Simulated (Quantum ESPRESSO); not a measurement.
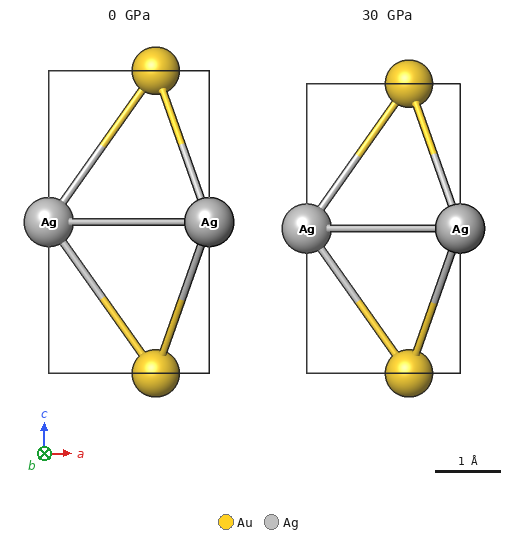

A crystal of AgAu (set up in P-6m2), relaxed (cell and atoms) at several target pressures. The picture shows the first and the last member. A ball-and-stick model of the cell of the calculation, seen along the b axis.

Computed with Quantum ESPRESSO 7.5: PBEsol, GBRV 1.5 PBEsol. (plane-wave cutoff 870.8 eV; k-point mesh 10 × 10 × 6; occupations fermi-dirac; smearing width 0.05 eV; no spin polarisation)

```
pressure (GPa)  volume (Å³/atom)  a (Å)  c (Å)
             0            16.722  2.870  4.688
             2            16.507  2.858  4.668
             5                 ?      ?      ?
            10            15.802  2.816  4.602
            20            15.135  2.775  4.538
            30            14.610  2.742  4.488
```

> One row is withheld. What does the calculation give there?

Murnaghan's form V = V₀(1 + B′P/B₀)^(−1/B′), with V₀ = 16.722 Å³ from the row at zero pressure, fits the other rows with B₀ = 151 GPa and B′ = 5.39 (largest miss 0.004 Å³). At 5 GPa it gives 16.722 × (1 + 5.39 × 5/151)^(−1/5.39) = 16.220 Å³ per atom. The calculation gives 16.218 Å³/atom (a = 2.841 Å, c = 4.641 Å). The estimate is 0.002 Å³/atom too high. From the first member to the last: Ag–Ag 2.870 → 2.742 Å, Au–Au 2.870 → 2.742 Å, Ag–Au 2.871 → 2.746 Å.

The whole series:

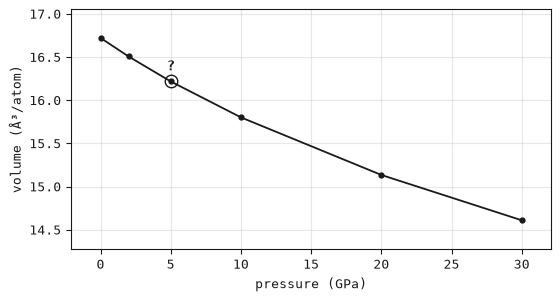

Each member starts from this one structure; whether another phase lies lower wasn't checked.

Cost: 6 timed runs behind this (PBEsol cell relaxation; inputs of 2 atoms) took 2 to 2.5 min of wall time each (median 2.3 min), on 2 MPI ranks of Intel Xeon Platinum 8559C (Emerald Rapids). Launch command: `OMP_NUM_THREADS=1 mpirun -n 2 pw.x -nk 2 -in pw.in > pw.out`. The hosts were shared with other jobs.
